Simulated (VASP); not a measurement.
Dielectric calculation of GeSe

- system: GeSe (Fm-3m, 2 atoms in the cell)
- method: Kohn-Sham DFT of a periodic cell, PBE, VASP PAW PBE potentials, recommended, no spin polarisation (VASP 6.6.1)

The structure derives from a Materials Project entry. It belongs to a series of runs on one base structure; here: grid = ENCUT=400 k=8x8x8 EDIFF=1e-08 PREC=Accurate LREAL=False SIGMA=0.01.

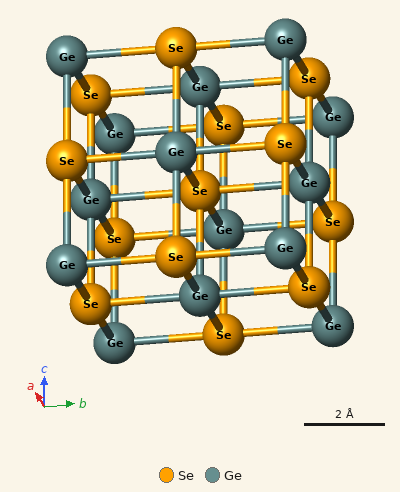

*The structure as given in the input (ball-and-stick view of the cell 4 times as large as that of the calculation, set on its symmetry axes, seen at an oblique angle).*

INCAR
```
PREC = Accurate
ENCUT = 400
EDIFF = 1E-8
ISMEAR = 0
SIGMA = 0.01
LREAL = F
LASPH = T
NELM = 100
ALGO = Normal
ISIF = 2
LWAVE = F
LCHARG = F
GGA = PE
LEPSILON = T
```

KPOINTS
```
Automatic mesh
0
Gamma
  8 8 8
```

POSCAR
```
GeSe
1.0
    0.0000000000      2.8084536552      2.8084536552
    2.8084536552      0.0000000000      2.8084536552
    2.8084536552      2.8084536552      0.0000000000
Se Ge
1 1
Direct
    0.5000000000      0.5000000000      0.5000000000
    0.0000000000      0.0000000000      0.0000000000
```

Machine: 1 thread of Intel Xeon (Granite Rapids), 192 GiB of memory available, shared host.

Run as:
```bash
cat potpaw_PBE.64/Se/POTCAR potpaw_PBE.64/Ge_d/POTCAR > POTCAR
mpirun -np 1 vasp_std > vasp.out
```

OSZICAR
```
N       E                     dE             d eps       ncg     rms          rms(c)
DAV:   1     0.106925710077E+03    0.10693E+03   -0.93099E+03   866   0.258E+03
DAV:   2     0.417065013881E+01   -0.10276E+03   -0.10048E+03   908   0.474E+02
DAV:   3    -0.823936128814E+01   -0.12410E+02   -0.12321E+02  1004   0.109E+02
DAV:   4    -0.852541042617E+01   -0.28605E+00   -0.28597E+00   902   0.174E+01
DAV:   5    -0.852975568870E+01   -0.43453E-02   -0.43452E-02   992   0.255E+00    0.315E+00
DAV:   6    -0.843804550419E+01    0.91710E-01   -0.25319E-01  1156   0.376E+00    0.191E+00
DAV:   7    -0.843938411330E+01   -0.13386E-02   -0.44463E-02   940   0.118E+00    0.884E-01
DAV:   8    -0.844124180292E+01   -0.18577E-02   -0.55884E-03   980   0.102E+00    0.888E-02
DAV:   9    -0.844117788067E+01    0.63922E-04   -0.67226E-04  1200   0.393E-01    0.385E-02
DAV:  10    -0.844121472219E+01   -0.36842E-04   -0.80966E-05   824   0.864E-02    0.110E-02
[... 119 further cycles ...]
RMM:   5    -0.220269736117E+02   -0.54317E-01   -0.12432E-02  3206   0.769E-01    0.110E-01
RMM:   6    -0.220387201999E+02   -0.11747E-01   -0.88917E-04  2997   0.171E-01    0.686E-02
RMM:   7    -0.220427750937E+02   -0.40549E-02   -0.77947E-05  3009   0.817E-02    0.236E-02
RMM:   8    -0.220434219484E+02   -0.64685E-03   -0.42474E-06  3126   0.211E-02    0.324E-03
RMM:   9    -0.220432252883E+02    0.19666E-03    0.47642E-05  3169   0.669E-03    0.141E-03
RMM:  10    -0.220431743531E+02    0.50935E-04    0.64579E-05  3277   0.173E-03    0.492E-04
RMM:  11    -0.220431917967E+02   -0.17444E-04   -0.52460E-06  3127   0.482E-04    0.855E-05
RMM:  12    -0.220431927526E+02   -0.95593E-06   -0.46696E-06  2510   0.202E-04    0.816E-05
RMM:  13    -0.220431914301E+02    0.13226E-05   -0.30303E-06  1542   0.761E-05    0.174E-05
RMM:  14    -0.220431901099E+02    0.13202E-05    0.76029E-06   943   0.543E-05    0.515E-06
```

Parts of OUTCAR
```
PREC = Accurate
   ENCUT = 400
   EDIFF = 1E-8
   ISMEAR = 0
   LREAL = F
   LASPH = T
   NELM = 100
   ISIF = 2
   GGA = PE
   LEPSILON = T

 Found     29 irreducible k-points:

 Following reciprocal coordinates:
            Coordinates               Weight
  0.000000  0.000000  0.000000      1.000000
  0.125000  0.000000  0.000000      8.000000
  0.250000  0.000000  0.000000      8.000000
  0.375000  0.000000  0.000000      8.000000
  0.500000  0.000000  0.000000      4.000000
  0.125000  0.125000  0.000000      6.000000
   k-points           NKPTS =     29   k-points in BZ     NKDIM =     29   number of bands    NBANDS=     14
   number of dos      NEDOS =    301   number of ions     NIONS =      2
   total plane-waves  NPLWV =  21952
   dimension x,y,z NGX =    28 NGY =   28 NGZ =   28
   dimension x,y,z NGXF=    56 NGYF=   56 NGZF=   56
   ions per type =               1   1
   NGX,Y,Z   is equivalent  to a cutoff of  11.72, 11.72, 11.72 a.u.
   NGXF,Y,Z  is equivalent  to a cutoff of  23.44, 23.44, 23.44 a.u.
 SYSTEM =  unknown system
   PREC   = accura    normal or accurate (medium, high low for compatibility)
   ISTART =      0    job   : 0-new  1-cont  2-samecut
   ICHARG =      2    charge: 1-file 2-atom 10-const
   ISPIN  =      1    spin polarized calculation?
   LNONCOLLINEAR =      F non collinear calculations
   LSORBIT =      F    spin-orbit coupling
   LASPH  =      T    aspherical Exc in radial PAW
   ENCUT  =  400.0 eV  29.40 Ry    5.42 a.u.   6.48  6.48  6.48*2*pi/ulx,y,z
   NELM   =    100;   NELMIN=  2; NELMDL= -5     # of ELM steps
   EDIFF  = 0.1E-07   stopping-criterion for ELM
   LREAL  =      F    real-space projection
   EDIFFG = 0.1E-06   stopping-criterion for IOM
   NSW    =      0    number of steps for IOM
   IBRION =     -1    ionic relax: 0-MD 1-quasi-New 2-CG
   NFREE  =      0    steps in history (QN), initial steepest desc. (CG)
   ISIF   =      2    stress and relaxation
   ISYM   =      2    0-nonsym 1-usesym 2-fastsym
   POTIM  = 0.5000    time-step for ionic-motion
   TEBEG  =    0.0;   TEEND  =   0.0 temperature during run
   PSTRESS=    0.0 pullay stress
   NELECT =      20.0000    total number of electrons
   NUPDOWN=      -1.0000    fix difference up-down
   EMIN   =  10.00;   EMAX   =-10.00  energy-range for DOS
   EFERMI =   0.00;   METHOD = LEGACY
   ISMEAR =     0;   SIGMA  =   0.01  broadening in eV -4-tet -1-fermi 0-gaus
   EFERMI_NEDOS =   21; number of points for ismear=-14 and -15
   IALGO  =     38    algorithm
   IMIX   =      4    mixing-type and parameters
     AMIX     =   0.40;   BMIX     =  1.00
     AMIX_MAG =   1.60;   BMIX_MAG =  1.00
  volume/ion in A,a.u.               =      22.15       149.49
  Fermi-wavevector in a.u.,A,eV,Ry     =   1.255859  2.373230 21.458864  1.577182
  Thomas-Fermi vector in A             =   2.389595
   LORBIT       =      0    0 simple, 1 ext, 2 COOP (PROOUT), +10 PAW based schemes
   GGA     = PE    functional components
   LHFCALC =     F    Hartree Fock is set to
   AEXX    =    0.0000 exact exchange contribution
   IVDW    =     0    specifies the selected vdW correction
   LEPSILON=     T    determine dielectric tensor
   LRPA    =     F    only Hartree local field effects (RPA)
 non-spin polarized calculation
 Gauss-broadening in eV      SIGMA  =   0.01
  energy-cutoff  :      400.00
  volume of cell :       44.30
 maximum number of plane-waves:       821
 NGX is ok and might be reduce to    28
   NGX = 13   NGY = 13   NGZ = 13

--------------------------------------- Ionic step        1  -------------------------------------------

 number of electron      20.0000006 magnetization

 E-fermi :   5.3430     XC(G=0): -10.1477     alpha+bet :-10.1690

 val. band max:        5.2781885168   @ k =   0.5000   0.0000   0.0000
 cond. band min:       5.4159783259   @ k =   0.5000   0.0000   0.0000
 fundamental gap:      0.1377898091
 Fermi energy:         5.3429832190

 k-point     1 :       0.0000    0.0000    0.0000
  band No.  band energies     occupation
      1     -19.9009      2.00000
      2     -19.9009      2.00000
      3     -19.8981      2.00000
      4     -19.8981      2.00000
      5     -19.8981      2.00000
      6      -9.6700      2.00000
      7      -0.2393      2.00000
      8       2.9268      2.00000
      9       2.9268      2.00000
     10       2.9268      2.00000
     11       9.3279      0.00000
     12       9.3279      0.00000
     13       9.3279      0.00000
     14      11.2393      0.00000

 k-point     2 :       0.1250    0.0000    0.0000
  band No.  band energies     occupation
      1     -19.9011      2.00000
      2     -19.9011      2.00000
      3     -19.8979      2.00000
      4     -19.8974      2.00000
      5     -19.8974      2.00000
      6      -9.5158      2.00000
      7      -0.9849      2.00000
      8       2.9363      2.00000
      9       2.9363      2.00000
     10       3.4126      2.00000
     11       8.5271      0.00000
     12       8.5271      0.00000
     13       8.5702      0.00000
     14      11.2540      0.00000

 k-point     3 :       0.2500    0.0000    0.0000
  band No.  band energies     occupation
      1     -19.9021      2.00000
      2     -19.9021      2.00000
      3     -19.8975      2.00000
      4     -19.8957      2.00000
      5     -19.8957      2.00000
      6      -9.0839      2.00000
      7      -2.3992      2.00000
      8       2.9888      2.00000
      9       2.9888      2.00000
     10       4.1378      2.00000
     11       7.2428      0.00000
     12       7.2428      0.00000
     13       7.2955      0.00000
     14      11.7834      0.00000

 k-point     4 :       0.3750    0.0000    0.0000
  band No.  band energies     occupation
      1     -19.9033      2.00000
      2     -19.9033      2.00000
      3     -19.8970      2.00000
      4     -19.8939      2.00000
      5     -19.8939      2.00000
      6      -8.5107      2.00000
      7      -3.6989      2.00000
      8       3.0988      2.00000
      9       3.0988      2.00000
     10       4.7224      2.00000
     11       6.1867      0.00000
     12       6.2576      0.00000
     13       6.2576      0.00000
     14      13.1646      0.00000

 k-point     5 :       0.5000    0.0000    0.0000
  band No.  band energies     occupation
      1     -19.9036      2.00000
      2     -19.9036      2.00000
      3     -19.8969      2.00000
      4     -19.8930      2.00000
      5     -19.8930      2.00000
      6      -8.1918      2.00000
      7      -4.2781      2.00000
      8       3.1708      2.00000
      9       3.1708      2.00000
     10       5.2782      2.00000
     11       5.4160      0.00000
     12       5.8773      0.00000
     13       5.8773      0.00000
     14      14.6579      0.00000

 k-point     6 :       0.1250    0.1250    0.0000
  band No.  band energies     occupation
      1     -19.9019      2.00000
      2     -19.9005      2.00000
      3     -19.8984      2.00000
      4     -19.8969      2.00000
      5     -19.8969      2.00000
      6      -9.4653      2.00000
      7      -1.0527      2.00000
      8       2.5719      2.00000
      9       2.5719      2.00000
     10       4.0947      2.00000
     11       7.0702      0.00000
     12       9.3834      0.00000
     13       9.3834      0.00000
     14      10.3390      0.00000

 [... further k-points ...]

  FORCE on cell =-STRESS in cart. coord.  units (eV):
  Direction    XX          YY          ZZ          XY          YZ          ZX
  --------------------------------------------------------------------------------------
  -------------------------------------------------------------------------------------
  Total        0.3567143      0.3567143      0.3567143      0.0000000     -0.0000000      0.0000000
  in kB       12.9002869     12.9002869     12.9002869      0.0000000     -0.0000000      0.0000000
  external PRESSURE =      12.9002869 kB  Pullay stress =       0.0000000 kB

 VOLUME and BASIS-vectors are now :
 -----------------------------------------------------------------------------
  energy-cutoff  :      400.00
  volume of cell :       44.30
      direct lattice vectors                 reciprocal lattice vectors
     0.000000000  2.808453655  2.808453655    -0.178033915  0.178033915  0.178033915
     2.808453655  0.000000000  2.808453655     0.178033915 -0.178033915  0.178033915
     2.808453655  2.808453655  0.000000000     0.178033915  0.178033915 -0.178033915

 POSITION                                       TOTAL-FORCE (eV/Angst)
 -----------------------------------------------------------------------------------
      2.80845      2.80845      2.80845        -0.000000      0.000000      0.000000
      0.00000      0.00000      0.00000         0.000000      0.000000     -0.000000
 -----------------------------------------------------------------------------------
    total drift:                               -0.000000      0.000000      0.000000

  FREE ENERGIE OF THE ION-ELECTRON SYSTEM (eV)
  ---------------------------------------------------
  free  energy   TOTEN  =        -8.4412158057 eV

  energy  without entropy=       -8.4412158057  energy(sigma->0) =       -8.44121581

 HEAD OF MICROSCOPIC STATIC DIELECTRIC TENSOR (INDEPENDENT PARTICLE, excluding Hartree and local field effects)
 ------------------------------------------------------
         183.795666    -0.000000     0.000000
          -0.000000   183.795666     0.000000
          -0.000000     0.000000   183.795666
 ------------------------------------------------------

 Free energy of the ion-electron system (eV)
  ---------------------------------------------------
  ---------------------------------------------------
  free energy    TOTEN  =       -22.04432500 eV

  energy without entropy =      -22.04432500

------------------------ aborting loop because EDIFF is reached ----------------------------------------

--------------------------------------- Ionic step        2  -------------------------------------------

------------------------ aborting loop because EDIFF is reached ----------------------------------------

--------------------------------------- Ionic step        3  -------------------------------------------

 Free energy of the ion-electron system (eV)
  ---------------------------------------------------
  ---------------------------------------------------
  free energy    TOTEN  =       -22.04319011 eV

  energy without entropy =      -22.04319011

------------------------ aborting loop because EDIFF is reached ----------------------------------------

 PIEZOELECTRIC TENSOR FIELD DIRECTION 3  (e Angst)
 -----------------------------------------------------------------------------
     0.03018  0.00000  0.00000           (  0.00000  0.00000  0.00000)
     0.00000  0.03018 -0.00000           (  0.00000  0.00000  0.00000)
     0.00000 -0.00000 -0.04540           (  0.00000  0.00000 -0.00001)

 PIEZOELECTRIC TENSOR FIELD DIRECTION 3  (C/m^2)
 -----------------------------------------------------------------------------
     0.01091  0.00000  0.00000
     0.00000  0.01091 -0.00000
     0.00000 -0.00000 -0.01642

 MACROSCOPIC STATIC DIELECTRIC TENSOR (including local field effects in DFT)
 ------------------------------------------------------
         179.253532    -0.000000     0.000000
           0.000000   179.253532     0.000000
          -0.000000    -0.000000   179.253532
 ------------------------------------------------------

 PIEZOELECTRIC TENSOR (including local field effects)  for field in x, y, z        (e  Angst)
          XX          YY          ZZ          XY          YZ          ZX
  --------------------------------------------------------------------------------
  x     0.00000     0.00000     0.00000     0.00000     0.00000     0.00000
  y     0.00000     0.00000     0.00000     0.00000     0.00000     0.00000
  z     0.00000     0.00000     0.00000     0.00000     0.00000     0.00000

 PIEZOELECTRIC TENSOR (including local field effects)  for field in x, y, z        (C/m^2)
          XX          YY          ZZ          XY          YZ          ZX
  --------------------------------------------------------------------------------
  x     0.00000     0.00000     0.00000     0.00000     0.00000     0.00000
  y     0.00000     0.00000     0.00000     0.00000     0.00000     0.00000
  z     0.00000     0.00000     0.00000     0.00000     0.00000     0.00000

 BORN EFFECTIVE CHARGES (including local field effects) (in |e|, cummulative output)
 ---------------------------------------------------------------------------------
 ion    1
    1   -11.25694     0.00000     0.00000
    2    -0.00000   -11.25694     0.00000
    3     0.00000     0.00000   -11.25694
 ion    2
    1    11.25694    -0.00000     0.00000
    2     0.00000    11.25694     0.00000
    3     0.00000     0.00000    11.25694
```

CONTCAR
```
GeSe
   1.00000000000000
     0.0000000000000000    2.8084536552000001    2.8084536552000001
     2.8084536552000001    0.0000000000000000    2.8084536552000001
     2.8084536552000001    2.8084536552000001    0.0000000000000000
  Se              Ge
     1     1
Direct
     0.5000000000000000    0.5000000000000000    0.5000000000000000
     0.0000000000000000    0.0000000000000000    0.0000000000000000

  0.00000000E+00  0.00000000E+00  0.00000000E+00
  0.00000000E+00  0.00000000E+00  0.00000000E+00
```

Results in brief

- outcome: converged
- space group (tolerance 0.01 Å): Fm-3m (225)
- electrons treated: 20
- Fermi energy of the self-consistent step: 5.343 eV
- gap on the k-point mesh: 0.14 eV
- ε∞ (xx, yy, zz): 179.25, 179.25, 179.25
- wall time: 2.1 min
- peak memory: 0.22 GiB

Settings chosen away from the usual ones: grid = ENCUT=400 k=8x8x8 EDIFF=1e-08 PREC=Accurate LREAL=False SIGMA=0.01. The settings depart from the standard set-up of this series, which can bear on the numbers.
